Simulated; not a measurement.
**WN₂: single-point calculation**

WN₂ (slab, 12 atoms in the cell), computed with DFT, PBE, plane waves, PAW, no spin polarisation.

The structure derives from an entry of the Crystallography Open Database. Figures and captions count atoms from 1; the log counts them from 0 in places.

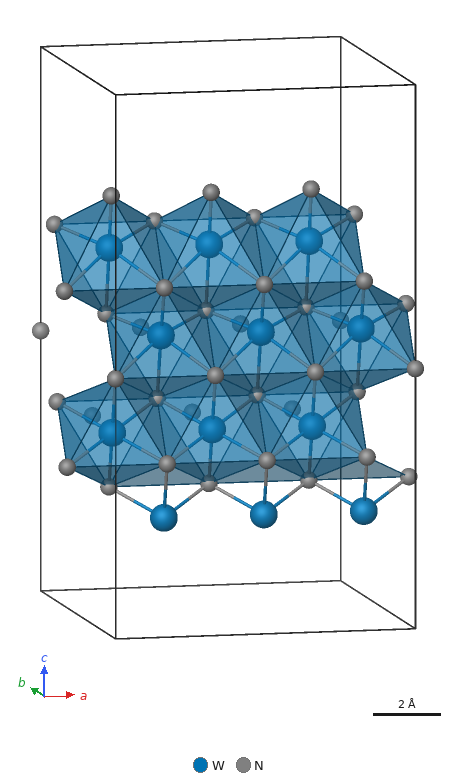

**Figure 1.** The input geometry (polyhedral view of the 3 × 1 repeat of the cell, with the vacuum cut short, seen slightly off an axis; polyhedra are completed across the faces of the cell). An atom can appear more than once, as a periodic image.

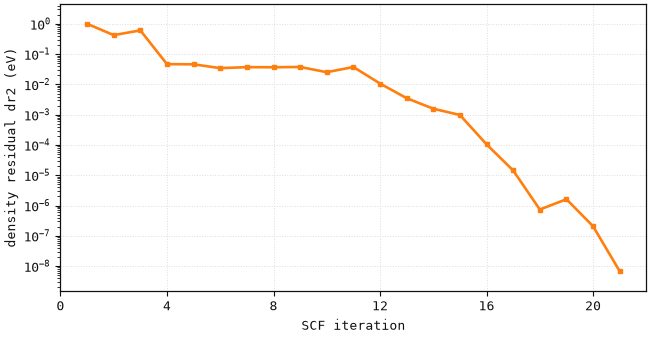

**Figure 2.** Convergence of the self-consistent field: density residual dr2 against the SCF iteration. The residual comes down, with one marked jump up, by a factor of about 2, at step 19.

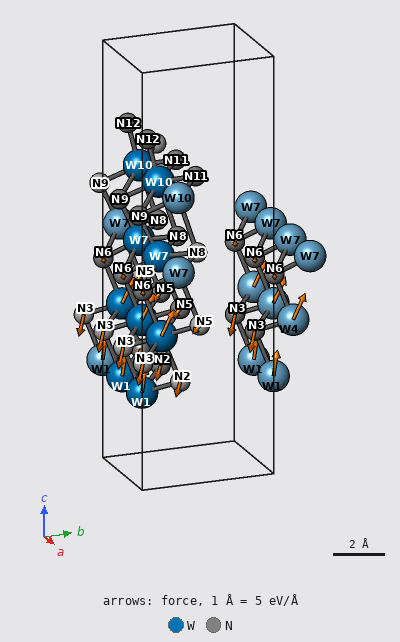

**Figure 3.** Forces on the atoms as orange arrows (ball-and-stick view of the 2 × 1 repeat of the cell, with the vacuum cut short, seen slightly off an axis; neighbours outside the cell are drawn fainter; atoms are numbered from 1 in the order of the input); the smallest are left out. The largest act on W4 (5.89 eV/Å); W1 (5.41 eV/Å); N3 (4.64 eV/Å); N2 (3.36 eV/Å), among others. The geometry is not a stationary point of this energy.

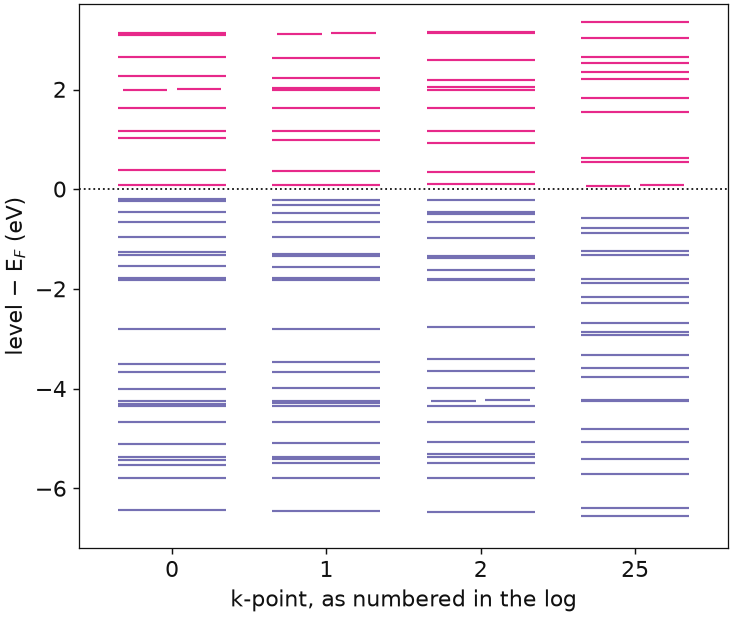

**Figure 4.** Kohn–Sham levels near the Fermi level (dotted) at the few k-points that the log prints; levels within 0.02 eV of each other stand side by side. The system is metallic on the full mesh.

These pictures come from the run below.

**Input**
```yaml
crystal:
  lattice:
    - [3.0178077119, 0.0, 0.0]
    - [-1.508903856, 5.7713588367, 0.0]
    - [0.0, 0.0, 26.6299656637]
  atoms:
    - { symbol: W, position: [0.5341772398, 0.0683544796, 0.3191892963] }
    - { symbol: "N", position: [0.1346120859, 0.2692241719, 0.3456348604] }
    - { symbol: "N", position: [0.4679196335, 0.935839267, 0.389760475] }
    - { symbol: W, position: [0.0683544796, 0.1367089593, 0.4162060392] }
    - { symbol: "N", position: [0.6687893258, 0.3375786516, 0.4426516033] }
    - { symbol: "N", position: [0.0020968734, 0.0041937467, 0.4867772179] }
    - { symbol: W, position: [0.5935872978, 0.1869459047, 0.5247028801] }
    - { symbol: "N", position: [0.1940151061, 0.3879048279, 0.5402672307] }
    - { symbol: "N", position: [0.5238104905, 0.0475073977, 0.5881901815] }
    - { symbol: W, position: [0.1280711212, 0.2559889485, 0.6247033016] }
    - { symbol: "N", position: [0.7233538093, 0.446557073, 0.6428890076] }
    - { symbol: "N", position: [0.0884382397, 0.1767879172, 0.6898731662] }
basis:
  ecutwfc: 420
kpoints:
  mp_grid: { grid: [10, 5, 1] }
hamiltonian:
  xc: pbe
scf:
  occupations: { method: gaussian, width: 0.05 }
  mixing: { algorithm: msr1, beta: 0.1 }
output:
  forces: true
  eigenvalues: true
efield:
  axis: 3
  dipole_correction: true
  ramp_width: 0.04
```

Run as:
```bash
dft run input.yaml --threads 2 --pin off --max-ram 5120MiB --backend cpu --events-out ev --progress --plain --runs-dir out
```

**Log**
```
Engine: dft, aarch64-unknown-linux-gnu
Pseudopotentials: kind: paw
Pseudopotential: W, paw, valence charge 14, recommended cutoff 420 eV (normal), W.paw
Pseudopotential: N, paw, valence charge 5, recommended cutoff 420 eV (normal), N.paw
Functional definition: PBE
  parameter kappa = 0.804
  parameter beta = 0.06672455060314922
  exchange = pbe_x(kappa = kappa, mu = beta*pi^2/3)
  correlation = pbe_c(beta = beta)
Crystal: 12 atoms, lattice volume = 463.810 Å³
Basis set: ecut = 420 eV, 8967 PW (Γ), exchange–correlation on 48×80×360 points (8 copies of the dense FFT grid, shifted against one another)
Bands: 60, of which v1, the nominal top of the filled ones, is band 48 counted from 1 (47 counted from 0)
Symmetry: 1 space group operations
Space group: P1 (ITA 1), of the structure as read, at distance tolerance 7.7e-5 Å
k-points: 26 of 50 (time reversal used)
Non-local potential: W, projectors of the file, l = 0: 3, l = 1: 2, l = 2: 2, l = 3: 1
Non-local potential: N, projectors of the file, l = 0: 2, l = 1: 2, l = 2: 1
PAW form: soft (Blöchl's): semilocal exchange-correlation on the pseudo side does not see the compensation charge
PAW one-centre angular grid: W, 590 points (default); XC on 64 Gauss nodes
PAW one-centre angular grid: N, 110 points (default); XC on 64 Gauss nodes
Initial density: superposition of atomic densities (neutral atoms: chi_scale 0, normalization atom), corrected by the library's trained network
Initial wavefunctions: pseudopotential atomic-orbital guess
Functional: x = pbe(κ = 0.804, μ = 0.2195149727645171), c = pbe(β = 0.06672455060314922)
SCF iter   1: F=—  HF=-44602.187332 eV  |F-HF|=—  |Δ(HF+E_count)|=         —  Δρ=1.23e-2  dr2=1.01e0  ethr=1.77e-3  p=-0.385 e·Å  D=-1.50e-1 V/Å  ΔV_dip=4.00 eV  dr2_dipole=1.23e-1  V_vac-E_F(+/−)=8.08/4.08 eV  ⟨swp⟩=8.2  Hψ=7242  notcnv=0  defer=20
efield: sawtooth ramp at fractional position 0.9845 (placed from the atoms, in the widest stretch of the axis that holds none; the zero of the levels goes with the place), width 0.0400; the density the first Hamiltonian is built on has a dipole p = -0.385 e·Å; the dipole correction subtracts the counter field D = -1.50e-1 V/Å, which shifts the + side's vacuum level by +4.00 eV against the − side's; the planar-averaged density in the ramp window peaks in size at 2.4e-5 e/Å³
preconditioner: auto → LDOS  [metal: Δε(μ)=0.009 eV  Ē_g=7.779 eV  σ=0.050 eV  W_gap=0.10  n_scr=46 (ndim 8)  ℏωp=13.8 eV  f_vac=0.603  D(μ)=5.56/eV (n_scr^D=30)  β=0.1 kept]
SCF iter   2: F=—  HF=-44602.107477 eV  |F-HF|=—  |Δ(HF+E_count)|=   7.99e-2  Δρ=9.66e-3  dr2=4.26e-1  ethr=1.05e-3  p=-0.361 e·Å  D=-1.41e-1 V/Å  ΔV_dip=3.75 eV  dr2_dipole=3.82e-2  V_vac-E_F(+/−)=7.84/4.09 eV  ⟨swp⟩=1.1  Hψ=1796  notcnv=0  defer=35
SCF iter   3: F=—  HF=-44602.064686 eV  |F-HF|=—  |Δ(HF+E_count)|=   4.28e-2  Δρ=5.92e-3  dr2=6.11e-1  ethr=4.44e-4  p=-0.336 e·Å  D=-1.31e-1 V/Å  ΔV_dip=3.50 eV  dr2_dipole=2.09e-1  V_vac-E_F(+/−)=7.66/4.17 eV  ⟨swp⟩=2.0  Hψ=1913  notcnv=0  defer=72
SCF iter   4: F=—  HF=-44602.049420 eV  |F-HF|=—  |Δ(HF+E_count)|=   1.53e-2  Δρ=3.89e-3  dr2=4.69e-2  ethr=4.44e-4  p=-0.340 e·Å  D=-1.33e-1 V/Å  ΔV_dip=3.53 eV  dr2_dipole=1.67e-3  V_vac-E_F(+/−)=7.73/4.20 eV  ⟨swp⟩=1.2  Hψ=1669  notcnv=0  defer=83
SCF iter   5: F=—  HF=-44602.054352 eV  |F-HF|=—  |Δ(HF+E_count)|=   4.93e-3  Δρ=2.59e-3  dr2=4.62e-2  ethr=4.89e-5  p=-0.343 e·Å  D=-1.34e-1 V/Å  ΔV_dip=3.56 eV  dr2_dipole=6.83e-3  V_vac-E_F(+/−)=7.78/4.22 eV  ⟨swp⟩=2.1  Hψ=2488  notcnv=0  defer=90
SCF iter   6: F=—  HF=-44602.051368 eV  |F-HF|=—  |Δ(HF+E_count)|=   2.98e-3  Δρ=1.19e-3  dr2=3.46e-2  ethr=4.81e-5  p=-0.345 e·Å  D=-1.35e-1 V/Å  ΔV_dip=3.59 eV  dr2_dipole=1.89e-2  V_vac-E_F(+/−)=7.84/4.25 eV  ⟨swp⟩=2.0  Hψ=1958  notcnv=0  defer=90
SCF iter   7: F=—  HF=-44602.052083 eV  |F-HF|=—  |Δ(HF+E_count)|=   7.15e-4  Δρ=1.06e-3  dr2=3.73e-2  ethr=3.61e-5  p=-0.344 e·Å  D=-1.34e-1 V/Å  ΔV_dip=3.58 eV  dr2_dipole=1.89e-2  V_vac-E_F(+/−)=7.85/4.27 eV  ⟨swp⟩=1.0  Hψ=1466  notcnv=0  defer=90
SCF iter   8: F=—  HF=-44602.051903 eV  |F-HF|=—  |Δ(HF+E_count)|=   1.80e-4  Δρ=8.08e-4  dr2=3.70e-2  ethr=3.61e-5  p=-0.345 e·Å  D=-1.34e-1 V/Å  ΔV_dip=3.58 eV  dr2_dipole=2.11e-2  V_vac-E_F(+/−)=7.86/4.28 eV  ⟨swp⟩=1.0  Hψ=1466  notcnv=0  defer=90
SCF iter   9: F=—  HF=-44602.052134 eV  |F-HF|=—  |Δ(HF+E_count)|=   2.31e-4  Δρ=8.46e-4  dr2=3.78e-2  ethr=3.61e-5  p=-0.345 e·Å  D=-1.34e-1 V/Å  ΔV_dip=3.58 eV  dr2_dipole=2.11e-2  V_vac-E_F(+/−)=7.86/4.28 eV  ⟨swp⟩=1.0  Hψ=1466  notcnv=0  defer=90
SCF iter  10: F=—  HF=-44602.051335 eV  |F-HF|=—  |Δ(HF+E_count)|=   7.99e-4  Δρ=7.11e-4  dr2=2.54e-2  ethr=3.61e-5  p=-0.342 e·Å  D=-1.34e-1 V/Å  ΔV_dip=3.56 eV  dr2_dipole=1.44e-2  V_vac-E_F(+/−)=7.85/4.29 eV  ⟨swp⟩=1.0  Hψ=1466  notcnv=0  defer=90
SCF iter  11: F=—  HF=-44602.052074 eV  |F-HF|=—  |Δ(HF+E_count)|=   7.39e-4  Δρ=8.64e-4  dr2=3.77e-2  ethr=2.64e-5  p=-0.345 e·Å  D=-1.35e-1 V/Å  ΔV_dip=3.58 eV  dr2_dipole=2.13e-2  V_vac-E_F(+/−)=7.87/4.28 eV  ⟨swp⟩=1.0  Hψ=1488  notcnv=0  defer=90
SCF iter  12: F=—  HF=-44602.050669 eV  |F-HF|=—  |Δ(HF+E_count)|=   1.40e-3  Δρ=6.06e-4  dr2=1.07e-2  ethr=2.64e-5  p=-0.339 e·Å  D=-1.32e-1 V/Å  ΔV_dip=3.52 eV  dr2_dipole=4.69e-3  V_vac-E_F(+/−)=7.81/4.29 eV  ⟨swp⟩=1.2  Hψ=1541  notcnv=0  defer=90
SCF iter  13: F=—  HF=-44602.050353 eV  |F-HF|=—  |Δ(HF+E_count)|=   3.17e-4  Δρ=3.45e-4  dr2=3.52e-3  ethr=1.12e-5  p=-0.335 e·Å  D=-1.31e-1 V/Å  ΔV_dip=3.48 eV  dr2_dipole=1.24e-3  V_vac-E_F(+/−)=7.78/4.30 eV  ⟨swp⟩=1.3  Hψ=1533  notcnv=0  defer=90
SCF iter  14: F=—  HF=-44602.050353 eV  |F-HF|=—  |Δ(HF+E_count)|=   4.94e-7  Δρ=2.15e-4  dr2=1.58e-3  ethr=3.67e-6  p=-0.337 e·Å  D=-1.31e-1 V/Å  ΔV_dip=3.50 eV  dr2_dipole=8.38e-4  V_vac-E_F(+/−)=7.80/4.30 eV  ⟨swp⟩=1.5  Hψ=1729  notcnv=0  defer=90
SCF iter  15: F=—  HF=-44602.050353 eV  |F-HF|=—  |Δ(HF+E_count)|=   2.88e-7  Δρ=1.54e-4  dr2=9.80e-4  ethr=1.65e-6  p=-0.336 e·Å  D=-1.31e-1 V/Å  ΔV_dip=3.49 eV  dr2_dipole=5.22e-4  V_vac-E_F(+/−)=7.80/4.30 eV  ⟨swp⟩=1.3  Hψ=1541  notcnv=0  defer=90
SCF iter  16: F=—  HF=-44602.050332 eV  |F-HF|=—  |Δ(HF+E_count)|=   2.11e-5  Δρ=6.18e-5  dr2=1.05e-4  ethr=1.02e-6  p=-0.336 e·Å  D=-1.31e-1 V/Å  ΔV_dip=3.49 eV  dr2_dipole=5.44e-5  V_vac-E_F(+/−)=7.79/4.30 eV  ⟨swp⟩=1.3  Hψ=1487  notcnv=0  defer=90
SCF iter  17: F=—  HF=-44602.050333 eV  |F-HF|=—  |Δ(HF+E_count)|=   1.48e-6  Δρ=2.11e-5  dr2=1.44e-5  ethr=1.10e-7  p=-0.336 e·Å  D=-1.31e-1 V/Å  ΔV_dip=3.49 eV  dr2_dipole=6.58e-6  V_vac-E_F(+/−)=7.79/4.30 eV  ⟨swp⟩=1.5  Hψ=1723  notcnv=0  defer=90
SCF iter  18: F=—  HF=-44602.050113 eV  |F-HF|=—  |Δ(HF+E_count)|=   2.20e-4  Δρ=7.93e-6  dr2=7.39e-7  ethr=1.50e-8  p=-0.336 e·Å  D=-1.31e-1 V/Å  ΔV_dip=3.49 eV  dr2_dipole=2.87e-8  V_vac-E_F(+/−)=7.79/4.30 eV  ⟨swp⟩=1.9  Hψ=1879  notcnv=0  defer=90
SCF iter  19: F=—  HF=-44602.050114 eV  |F-HF|=—  |Δ(HF+E_count)|=   4.38e-7  Δρ=7.15e-6  dr2=1.62e-6  ethr=7.70e-10  p=-0.336 e·Å  D=-1.31e-1 V/Å  ΔV_dip=3.49 eV  dr2_dipole=8.01e-7  V_vac-E_F(+/−)=7.79/4.30 eV  ⟨swp⟩=2.1  Hψ=1953  notcnv=0  defer=90
SCF iter  20: F=—  HF=-44602.050114 eV  |F-HF|=—  |Δ(HF+E_count)|=   8.31e-8  Δρ=2.68e-6  dr2=2.06e-7  ethr=7.70e-10  p=-0.336 e·Å  D=-1.31e-1 V/Å  ΔV_dip=3.49 eV  dr2_dipole=9.55e-8  V_vac-E_F(+/−)=7.79/4.30 eV  ⟨swp⟩=1.0  Hψ=1470  notcnv=0  defer=90
SCF iter  21: F=-44602.050114 eV  HF=-44602.050114 eV  |F-HF|=1.02e-8  |Δ(HF+E_count)|=   2.50e-8  Δρ=5.73e-7  dr2=6.76e-9  ethr=1.04e-10  p=-0.336 e·Å  D=-1.31e-1 V/Å  ΔV_dip=3.49 eV  dr2_dipole=2.86e-9  V_vac-E_F(+/−)=7.79/4.30 eV  ⟨swp⟩=13.4  Hψ=6422  notcnv=0
SCF 1 converged in 21 iterations: F = -44602.050114 eV  dr2 = 6.76e-9
  greatest PAW one-centre occupation: 1.000 electrons in one spin orbital (limit 2), on the W atom at site 6 (counted from 0), in its partial waves of l = 0
SCF converged after 21 iterations
Free energy (F): -44602.050114 eV
Harris-Foulkes:  -44602.050114 eV  (|F-HF|=1.02e-8)
Internal energy: -44602.042231 eV  (E = F + TS)
E sigma→0 (E₀):  -44602.046172 eV
Entropy (-TS):   -0.007883 eV (-0.657 meV/atom)
Fermi energy:    -0.499459 eV
Dipole field:    D = -0.130916 V/Å  (p = -0.335560 e·Å, saw-weighted, corrected)
Work function:   Φ+ = 7.7905 eV   Φ− = 4.3042 eV
Levels:          The Fermi level and band energies are counted from a zero that moves with the ramp; work functions are not
--- Per-component energies (eV) ---
  E_band       = -1949.382939
  E_kinetic    = 2801.818304
  E_local      = -84915.651948  (includes V_loc(G=0)·N_el)
  E_nonlocal   = 368.798762
  E_hartree    = 40993.160486
  E_xc         = -1530.894057
  E_vxc        = -1541.699397  (∫ρ·V_xc dr)
  E_paw        = -35261.014505  (= ΣΔE_a)
  E_vpaw       = -644.069106  (= ΣTr[D̂ρ^β])
  E_aug_tail   = 0.000469  (compensation charges beyond the density's cutoff)
  E_efield     = 0.021965  (sawtooth field / dipole correction)
  E_vefield    = -4.898075  (∫n·V_field dr)
  E_ewald      = 32941.718294
  E_smearing   = -0.007883  (= −TS)
  E_closure    = 0.000000  (closes the sum)
  Σ components = -44602.050114   (vs F -44602.050114, Δ=0.00e0)
--- Forces (eV/Å), atoms counted from 1 ---
  atom   1  W     -0.00005160     0.78063484     5.35294457
  atom   2  N      0.00002456    -0.90614092    -3.23281648
  atom   3  N      0.00008073    -1.03433503    -4.52177253
  atom   4  W     -0.00019286     2.52760670     5.31686429
  atom   5  N      0.00019404    -1.53066222    -1.74256744
  atom   6  N     -0.00024737     0.16004648    -1.17686558
  atom   7  W      0.00039345     0.00865662     0.00387839
  atom   8  N     -0.00018309    -0.00289321    -0.00373653
  atom   9  N     -0.00004781    -0.00338279    -0.00044242
  atom  10  W      0.00003418     0.00638695     0.01089810
  atom  11  N      0.00005692    -0.00669105    -0.00152658
  atom  12  N     -0.00006141     0.00075811    -0.00487509
  max |Σ_I F_I| component: 1.73e-5 eV/Å
--- Band table (eV; the first three rows and the last of 26) ---
  k-point 0: bands = ["-75.5390", "-75.4565", "-74.9099", "-74.5596", "-40.0380", "-39.8031", "-39.6959", "-39.6439", "-39.5698", "-39.4446", "-39.2869", "-39.1319", "-39.0335", "-38.9162", "-38.8412", "-38.7771", "-16.4477", "-15.5863", "-15.3608", "-14.8887", "-13.6870", "-13.3037", "-13.2237", "-12.8759", "-6.9248", "-6.2804", "-6.0238", "-5.9243", "-5.8747", "-5.6019", "-5.1679", "-4.8505", "-4.8150", "-4.7525", "-4.4974", "-4.1651", "-3.9940", "-3.3040", "-2.3221", "-2.2837", "-2.0419", "-1.8269", "-1.7579", "-1.4641", "-1.1479", "-0.9566", "-0.7397", "-0.6900", "-0.4177", "-0.1137", "0.5198", "0.6733", "1.1306", "1.4925", "1.5097", "1.7688", "2.1505", "2.6016", "2.6307", "3.3704"]
  k-point 1: bands = ["-75.5390", "-75.4565", "-74.9099", "-74.5596", "-40.0380", "-39.8031", "-39.6959", "-39.6439", "-39.5699", "-39.4446", "-39.2869", "-39.1319", "-39.0335", "-38.9162", "-38.8412", "-38.7771", "-16.4415", "-15.5800", "-15.3619", "-14.8844", "-13.6945", "-13.3094", "-13.2304", "-12.8853", "-6.9431", "-6.2860", "-5.9881", "-5.9062", "-5.8740", "-5.5825", "-5.1668", "-4.8484", "-4.7922", "-4.7511", "-4.4886", "-4.1635", "-3.9561", "-3.2917", "-2.3206", "-2.2861", "-2.0614", "-1.8289", "-1.8010", "-1.4654", "-1.1499", "-0.9714", "-0.8129", "-0.7150", "-0.4125", "-0.1284", "0.4824", "0.6720", "1.1310", "1.4915", "1.5277", "1.7353", "2.1243", "2.6207", "2.6288", "3.3711"]
  k-point 2: bands = ["-75.5390", "-75.4565", "-74.9099", "-74.5596", "-40.0380", "-39.8031", "-39.6960", "-39.6439", "-39.5699", "-39.4446", "-39.2869", "-39.1319", "-39.0335", "-38.9162", "-38.8412", "-38.7771", "-16.4314", "-15.5697", "-15.3638", "-14.8774", "-13.7067", "-13.3191", "-13.2414", "-12.8997", "-6.9710", "-6.2938", "-5.9824", "-5.8729", "-5.8162", "-5.5652", "-5.1650", "-4.8451", "-4.7490", "-4.7350", "-4.4849", "-4.1483", "-3.9065", "-3.2685", "-2.3169", "-2.2901", "-2.1117", "-1.8847", "-1.8322", "-1.4676", "-1.1531", "-0.9899", "-0.9511", "-0.7200", "-0.3943", "-0.1517", "0.4296", "0.6697", "1.1344", "1.4900", "1.5422", "1.6824", "2.0851", "2.6255", "2.6485", "3.3843"]
  k-point 25: bands = ["-75.5189", "-75.4401", "-74.8906", "-74.5400", "-40.1229", "-39.9547", "-39.8329", "-39.7323", "-39.6405", "-39.5483", "-39.4896", "-39.3126", "-39.1346", "-39.0652", "-38.8983", "-38.7862", "-15.3741", "-15.2759", "-14.3726", "-14.1661", "-13.6768", "-13.3067", "-13.2108", "-12.6970", "-7.0418", "-6.8987", "-6.2040", "-5.9086", "-5.5675", "-5.3125", "-4.7471", "-4.7209", "-4.2697", "-4.0929", "-3.8315", "-3.4269", "-3.3687", "-3.1875", "-2.7850", "-2.6584", "-2.3866", "-2.2981", "-1.8253", "-1.7456", "-1.3865", "-1.2748", "-1.0809", "-0.4386", "-0.4227", "0.0398", "0.1313", "1.0587", "1.3298", "1.7049", "1.8571", "2.0320", "2.1462", "2.5350", "2.8548", "3.2568"]
```

**Summary**

- outcome: converged
- electrons treated: 96
- free energy: −44602.0501 eV
- Fermi energy: −0.499 eV
- gap on the k-point mesh: none (metallic)
- largest force (length of the vector): 5.887 eV/Å
- hardware: 2 threads of Arm Neoverse V1, 24 GiB of memory available, shared host
- wall time: 50 s (CPU time 99 s)
- peak memory: 0.91 GiB

Settings chosen away from the usual ones: scf.mixing.algorithm set to msr1; scf.mixing.beta set to 0.1. Spin–orbit coupling is left out, which matters for W.
